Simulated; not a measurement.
## What a change does: geometry relaxation on GeSe

System: GeSe (Fm-3m, 2 atoms in the cell).
Method of run 1: DFT PBEsol, scalar-relativistic, plane waves, PAW, no spin polarisation.

The structure derives from a Materials Project entry. Text and figures count atoms from 1; the logs count them from 0 in places.

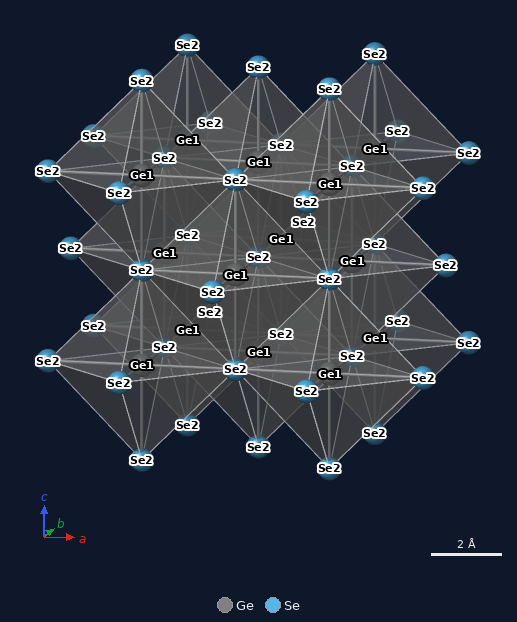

The structure as given in the input (polyhedral view of the cell 4 times as large as that of the calculation, set on its symmetry axes, seen slightly off an axis; polyhedra are completed across the faces of the cell; atoms are numbered from 1 in the order of the input).

## Input, run 1
```yaml
crystal:
  lattice:
    - [0.0, 2.780555323, 2.780555323]
    - [2.780555323, 0.0, 2.780555323]
    - [2.780555323, 2.780555323, 0.0]
  atoms:
    - { symbol: Ge, position: [0.0, 0.0, 0.0] }
    - { symbol: Se, position: [0.5, 0.5, 0.5] }
basis:
  ecutwfc: 420
kpoints:
  mp_grid: { grid: [12, 12, 12] }
hamiltonian:
  xc: pbesol
scf:
  occupations: { method: fixed }
output:
  forces: true
  stress: true
  eigenvalues: true
relax:
  adjacent_minimum: "off"
  f_tol: 0.001
  max_steps: 60
  cell: { stress_tol: 0.01 }
```

Command:
```bash
dft run input.yaml --threads 1 --pin off --max-ram 3072MiB --backend cpu --events-out ev --progress --plain --runs-dir out
```

Hardware: 1 thread of Intel Xeon (Granite Rapids), 32 GiB of memory available, shared host.

## Output, shortened to warnings, some set-up lines, iterations and results (run 1)
```
Basis set: ecut = 420 eV, 869 PW (Γ), exchange–correlation on 54×54×54 points (8 copies of the dense FFT grid, shifted against one another)
Symmetry: 48 space group operations
k-points: 72 of 1728
Initial density: superposition of atomic densities (neutral atoms: chi_scale 0, normalization atom), corrected by the library's trained network
[...]
SCF iter   1: F=—  HF=-9678.186501 eV  |F-HF|=—  |Δ(HF+E_count)|=         —  Δρ=1.44e-3  dr2=6.59e-4  ethr=1.77e-3  ⟨swp⟩=4.1  Hψ=5367  notcnv=0  defer=77
SCF iter   2: F=—  HF=-9678.185580 eV  |F-HF|=—  |Δ(HF+E_count)|=   9.21e-4  Δρ=7.25e-4  dr2=1.24e-4  ethr=2.20e-6  ⟨swp⟩=2.0  Hψ=3166  notcnv=0  defer=136
SCF iter   3: F=—  HF=-9678.185630 eV  |F-HF|=—  |Δ(HF+E_count)|=   5.01e-5  Δρ=2.11e-4  dr2=2.27e-5  ethr=4.12e-7  ⟨swp⟩=2.0  Hψ=2105  notcnv=0  defer=70
SCF iter   4: F=—  HF=-9678.185632 eV  |F-HF|=—  |Δ(HF+E_count)|=   2.07e-6  Δρ=1.12e-4  dr2=3.42e-6  ethr=7.57e-8  ⟨swp⟩=2.0  Hψ=2083  notcnv=0  defer=12
SCF iter   5: F=—  HF=-9678.185633 eV  |F-HF|=—  |Δ(HF+E_count)|=   7.19e-7  Δρ=4.32e-5  dr2=5.01e-7  ethr=1.14e-8  ⟨swp⟩=2.3  Hψ=2162  notcnv=0  defer=10
[... 5 lines ...]
SCF iter   3: F=—  HF=-9678.185633 eV  |F-HF|=—  |Δ(HF+E_count)|=  9.71e-10  Δρ=1.92e-6  dr2=7.17e-10  ethr=9.23e-12  ⟨swp⟩=2.0  Hψ=2113  notcnv=0  defer=56
SCF iter   4: F=—  HF=-9678.185633 eV  |F-HF|=—  |Δ(HF+E_count)|=  5.82e-10  Δρ=4.93e-7  dr2=5.61e-11  ethr=2.39e-12  ⟨swp⟩=2.0  Hψ=1643  notcnv=0  defer=56
SCF iter   5: F=-9678.185633 eV  HF=-9678.185633 eV  |F-HF|=3.64e-12  |Δ(HF+E_count)|=  1.82e-11  Δρ=5.82e-8  dr2=6.44e-13  ethr=1.00e-12  ⟨swp⟩=5.6  Hψ=7534  notcnv=0
SCF 2 converged in 5 iterations: F = -9678.185633 eV  dr2 = 6.44e-13
relax step   2: F+E_penalty+E_count = -9678.18563274 eV  Δ(F+E_penalty+E_count) = -8.302e-9 eV  max|allowed force component| = 6.225e-31 eV/Å  Δτ_max = 0.0000 Å  P = +0.001 …
basis re-selected at this cell: Δ(F+E_penalty+E_count) = -8.302e-9 eV, ΔP = -0.000 GPa vs the last step (what re-selecting the basis moved, of the pressure what is left beyond the Pulay correction that the steps carried, after the strain that the cell walked since its last selection, with what the …
SCF converged after 5 iterations
Free energy (F): -9678.185633 eV
Harris-Foulkes:  -9678.185633 eV  (|F-HF|=3.64e-12)
Internal energy: -9678.185633 eV  (E = F + TS)
E sigma→0 (E₀):  -9678.185633 eV
Fermi energy:    9.962757 eV
--- Per-component energies (eV) ---
  E_band       = -496.344461
  E_kinetic    = 228.130040
  E_local      = -4492.909726  (includes V_loc(G=0)·N_el)
  E_nonlocal   = -177.254030
  E_hartree    = 2096.880701
  E_xc         = -178.445426
  E_vxc        = -162.803876  (∫ρ·V_xc dr)
  E_paw        = -3841.426603  (= ΣΔE_a)
  E_vpaw       = -85.267959  (= ΣTr[D̂ρ^β])
  E_aug_tail   = -0.000329  (compensation charges beyond the density's cutoff)
  E_ewald      = -3315.086646
  E_core_change = 1.926387  (= ΣΔE_core)
  E_smearing   = -0.000000  (= −TS)
  E_closure    = 0.000000  (closes the sum)
  Σ components = -9678.185633   (vs F -9678.185633, Δ=0.00e0)
--- Forces (eV/Å), atoms counted from 1 ---
  atom   1  Ge    -0.00000000     0.00000000     0.00000000
  atom   2  Se    -0.00000000    -0.00000000     0.00000000
  max |Σ_I F_I| component: 1.52e-30 eV/Å
--- Stress (GPa, compression-positive) ---
        0.000699      -0.000000      -0.000000
        0.000000       0.000699       0.000000
       -0.000000       0.000000       0.000699
  P = ⅓ Tr σ = 0.0007 GPa (0.007 kbar)
--- Relaxed structure (1 steps of the walk, 1 accepted, 1 SCFs on fresh bases) ---
  F+E_penalty+E_count = -9678.18563274 eV   max|allowed force component| = 6.225e-31 eV/Å   (the final SCF, on the basis selected at the relaxed cell)
  cell:  # Å, volume = 42.9957 Å³
    - [0.0, 2.780555323, 2.780555323]
    - [2.780555323, 0.0, 2.780555323]
    - [2.780555323, 2.780555323, 0.0]
  atoms:
    - { symbol: Ge, position: [0.0, 0.0, 0.0] }
    - { symbol: Se, position: [0.5, 0.5, 0.5] }
```

For run 2 the input was changed thus:
```diff
-  occupations: { method: fixed }
+  occupations: { method: tetrahedron_uncorrected }
```

What does this change do to the results?

The energy doesn't change within 0.01 meV per atom. The number of SCF iterations is the same.

## Output, shortened to warnings, some set-up lines, iterations and results (run 2)
```
Warning: relax: with tetrahedron occupations the Hellmann–Feynman forces and the energy need not agree along the walk (scf.occupations.method in the input reference, under Limitations); prefer a smearing scheme for the relaxation and re-run the relaxed geometry with tetrahedron occupations for the final energies/DOS
Basis set: ecut = 420 eV, 869 PW (Γ), exchange–correlation on 54×54×54 points (8 copies of the dense FFT grid, shifted against one another)
Symmetry: 48 space group operations
k-points: 72 of 1728
Initial density: superposition of atomic densities (neutral atoms: chi_scale 0, normalization atom), corrected by the library's trained network
[...]
SCF iter   1: F=—  HF=-9678.186274 eV  |F-HF|=—  |Δ(HF+E_count)|=         —  Δρ=1.48e-3  dr2=6.89e-4  ethr=1.77e-3  ⟨swp⟩=6.0  Hψ=6084  notcnv=0
SCF iter   2: F=—  HF=-9678.185574 eV  |F-HF|=—  |Δ(HF+E_count)|=   7.01e-4  Δρ=6.88e-4  dr2=1.05e-4  ethr=2.30e-6  ⟨swp⟩=2.0  Hψ=3302  notcnv=0
SCF iter   3: F=—  HF=-9678.185625 eV  |F-HF|=—  |Δ(HF+E_count)|=   5.07e-5  Δρ=1.83e-4  dr2=1.10e-5  ethr=3.49e-7  ⟨swp⟩=2.0  Hψ=2376  notcnv=0
SCF iter   4: F=—  HF=-9678.185634 eV  |F-HF|=—  |Δ(HF+E_count)|=   9.23e-6  Δρ=1.05e-4  dr2=4.03e-6  ethr=3.67e-8  ⟨swp⟩=2.7  Hψ=2470  notcnv=0
SCF iter   5: F=—  HF=-9678.185633 eV  |F-HF|=—  |Δ(HF+E_count)|=   9.42e-7  Δρ=1.56e-5  dr2=5.18e-8  ethr=1.34e-8  ⟨swp⟩=2.2  Hψ=2390  notcnv=0
[... 5 lines ...]
SCF iter   3: F=—  HF=-9678.185633 eV  |F-HF|=—  |Δ(HF+E_count)|=  1.91e-10  Δρ=5.84e-7  dr2=5.24e-11  ethr=6.37e-13 (applied; sched 1.00e-12)  ⟨swp⟩=2.9  Hψ=2704  notcnv=0
SCF iter   4: F=—  HF=-9678.185633 eV  |F-HF|=—  |Δ(HF+E_count)|=  8.55e-11  Δρ=1.41e-7  dr2=1.38e-11  ethr=1.75e-13 (applied; sched 1.00e-12)  ⟨swp⟩=3.6  Hψ=2427  notcnv=0
SCF iter   5: F=-9678.185633 eV  HF=-9678.185633 eV  |F-HF|=1.82e-12  |Δ(HF+E_count)|=  3.64e-12  Δρ=1.48e-8  dr2=1.19e-13  ethr=1.00e-12  ⟨swp⟩=3.1  Hψ=6234  notcnv=0
SCF 2 converged in 5 iterations: F = -9678.185633 eV  dr2 = 1.19e-13
relax step   2: F+E_penalty+E_count = -9678.18563274 eV  Δ(F+E_penalty+E_count) = -3.067e-9 eV  max|allowed force component| = 1.390e-29 eV/Å  Δτ_max = 0.0000 Å  P = +0.001 …
basis re-selected at this cell: Δ(F+E_penalty+E_count) = -3.067e-9 eV, ΔP = +0.000 GPa vs the last step (what re-selecting the basis moved, of the pressure what is left beyond the Pulay correction that the steps carried, after the strain that the cell walked since its last selection, with what the …
SCF converged after 5 iterations
Free energy (F): -9678.185633 eV
Harris-Foulkes:  -9678.185633 eV  (|F-HF|=1.82e-12)
Internal energy: -9678.185633 eV  (E = F + TS)
E sigma→0 (E₀):  -9678.185633 eV
Fermi energy:    9.962757 eV
--- Per-component energies (eV) ---
  E_band       = -496.344459
  E_kinetic    = 228.130039
  E_local      = -4492.909728  (includes V_loc(G=0)·N_el)
  E_nonlocal   = -177.254031
  E_hartree    = 2096.880702
  E_xc         = -178.445426
  E_vxc        = -162.803876  (∫ρ·V_xc dr)
  E_paw        = -3841.426602  (= ΣΔE_a)
  E_vpaw       = -85.267953  (= ΣTr[D̂ρ^β])
  E_aug_tail   = -0.000329  (compensation charges beyond the density's cutoff)
  E_ewald      = -3315.086646
  E_core_change = 1.926387  (= ΣΔE_core)
  E_smearing   = -0.000000  (= −TS)
  E_closure    = 0.000000  (closes the sum)
  Σ components = -9678.185633   (vs F -9678.185633, Δ=0.00e0)
--- Forces (eV/Å), atoms counted from 1 ---
  atom   1  Ge    -0.00000000     0.00000000     0.00000000
  atom   2  Se     0.00000000    -0.00000000    -0.00000000
  max |Σ_I F_I| component: 2.48e-29 eV/Å
--- Stress (GPa, compression-positive) ---
        0.000700      -0.000000       0.000000
        0.000000       0.000700      -0.000000
       -0.000000      -0.000000       0.000700
  P = ⅓ Tr σ = 0.0007 GPa (0.007 kbar)
--- Relaxed structure (1 steps of the walk, 1 accepted, 1 SCFs on fresh bases) ---
  F+E_penalty+E_count = -9678.18563274 eV   max|allowed force component| = 1.390e-29 eV/Å   (the final SCF, on the basis selected at the relaxed cell)
  cell:  # Å, volume = 42.9957 Å³
    - [0.0, 2.780555323, 2.780555323]
    - [2.780555323, 0.0, 2.780555323]
    - [2.780555323, 2.780555323, 0.0]
  atoms:
    - { symbol: Ge, position: [0.0, 0.0, 0.0] }
    - { symbol: Se, position: [0.5, 0.5, 0.5] }
```

## The two runs side by side

| quantity | run 1 | run 2 |
| --- | --- | --- |
| outcome | converged | converged |
| free energy per atom (eV) | −4839.0928 | −4839.0928 |
| gap on the mesh (eV) | 0.30 | 0.30 |
| pressure (GPa) | 0.00 | 0.00 |
| largest force (eV/Å) | 0.000 | 0.000 |
| SCF iterations | 11 | 11 |
| irreducible k-points | 72 | 72 |
| wall time (shared host) | 3.9 s | 3.6 s |
